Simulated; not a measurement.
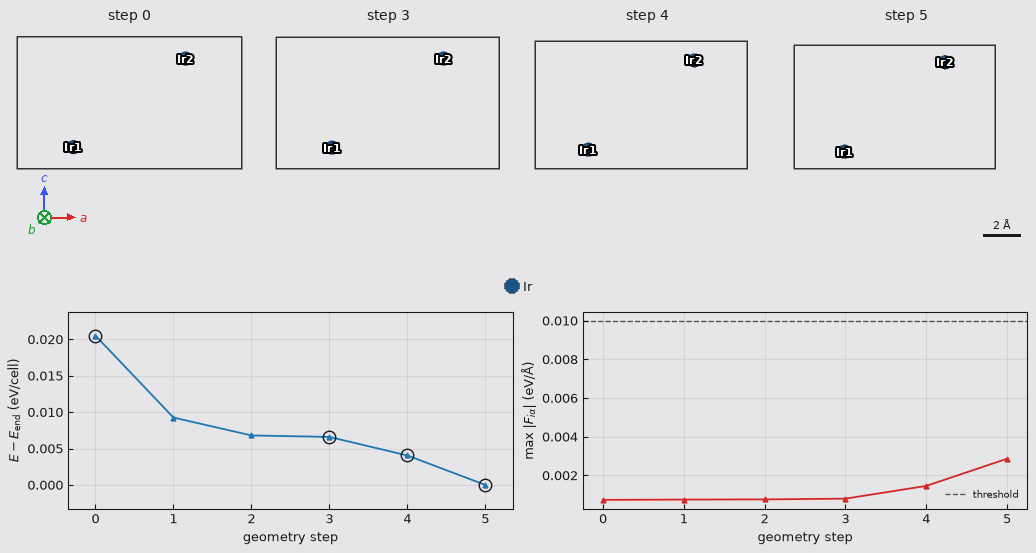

Frames of a relaxation of crystalline Ir (set up in Pmma), marked on the history of the run. A ball-and-stick model of the cell of the calculation, seen along the b axis.

Case: ferromagnetic.

Method: DFT PBEsol, scalar-relativistic, plane waves, PAW.

The input:
```yaml
crystal:
  lattice:
    - [12.23845525, 0.0, 0.0]
    - [0.0, 2.23343126, 0.0]
    - [0.0, 0.0, 7.1930008]
  atoms:
    - { symbol: Ir, position: [0.25, 0.0, 0.1639884], spin: 1.0 }
    - { symbol: Ir, position: [0.75, 0.0, 0.8360116], spin: 1.0 }
basis:
  ecutwfc: 420
kpoints:
  mp_grid: { grid: [4, 18, 6] }
hamiltonian:
  xc: pbesol
scf:
  occupations: { method: gaussian, width: 0.1 }
  lower_state_search: "off"
output:
  forces: true
  stress: true
  eigenvalues: true
  populations: true
magnetization:
  spin_polarized: true
relax:
  adjacent_minimum: "off"
  f_tol: 0.01
  max_steps: 60
  cell: { stress_tol: 0.05 }
```

Command:
```bash
dft run input.yaml --threads 1 --pin off --max-ram 2560MiB --backend cpu --events-out ev --progress --plain --runs-dir out
```

> What happens along the run?

The run was cut off at its time limit before it had confirmed the relaxation, so the last structure need not be the relaxed one. The energy falls by 20.5 meV per cell of the calculation in 5 geometry steps. The largest force component goes from 0.00073 to 0.0029 eV/Å. The pressure goes from 0.75 to 0.08 GPa. The largest moves relative to the cell, 0.17 Å, are those of Ir1 and Ir2. Ir1 goes along −c. The volume changes by −15.2 %, with a 12.238 → 10.968 Å (−10.4 %), b 2.233 → 2.253 Å (+0.9 %), c 7.193 → 6.749 Å (−6.2 %). Some distances before and after: Ir1–Ir1 2.233 → 2.253 Å. The space group stays Pmma (No. 51). From step 0 to 3: Ir atoms move most (0.02 Å), volume +0.1 %, energy −13.9 meV per cell of the calculation. From step 3 to 4: Ir atoms move most (0.08 Å), volume −7.8 %, energy −2.5 meV per cell of the calculation. From step 4 to 5: Ir atoms move most (0.08 Å), volume −8.1 %, energy −4.0 meV per cell of the calculation.

```json
{"step": "0", "E − E(0), meV/atom": "0.00", "largest force component, eV/Å": "0.0007", "pressure, GPa": "0.75", "volume, Å³/atom": "98.306"}
{"step": "1", "E − E(0), meV/atom": "-5.63", "largest force component, eV/Å": "0.0008", "pressure, GPa": "-0.31", "volume, Å³/atom": "99.639"}
{"step": "2", "E − E(0), meV/atom": "-6.85", "largest force component, eV/Å": "0.0008", "pressure, GPa": "-0.03", "volume, Å³/atom": "99.192"}
{"step": "3", "E − E(0), meV/atom": "-6.96", "largest force component, eV/Å": "0.0008", "pressure, GPa": "-0.01", "volume, Å³/atom": "98.405"}
{"step": "4", "E − E(0), meV/atom": "-8.23", "largest force component, eV/Å": "0.0015", "pressure, GPa": "0.07", "volume, Å³/atom": "90.706"}
{"step": "5", "E − E(0), meV/atom": "-10.26", "largest force component, eV/Å": "0.0029", "pressure, GPa": "0.08", "volume, Å³/atom": "83.388"}
```

Timing: the PBEsol cell relaxation behind this (2 atoms in its input) was stopped at its time limit after 12 min of wall time on one thread of Intel Xeon at 2.5 GHz (Skylake/Cascade Lake), with a peak memory of 0.98 GiB. The host was shared with other jobs. The program was a development build.
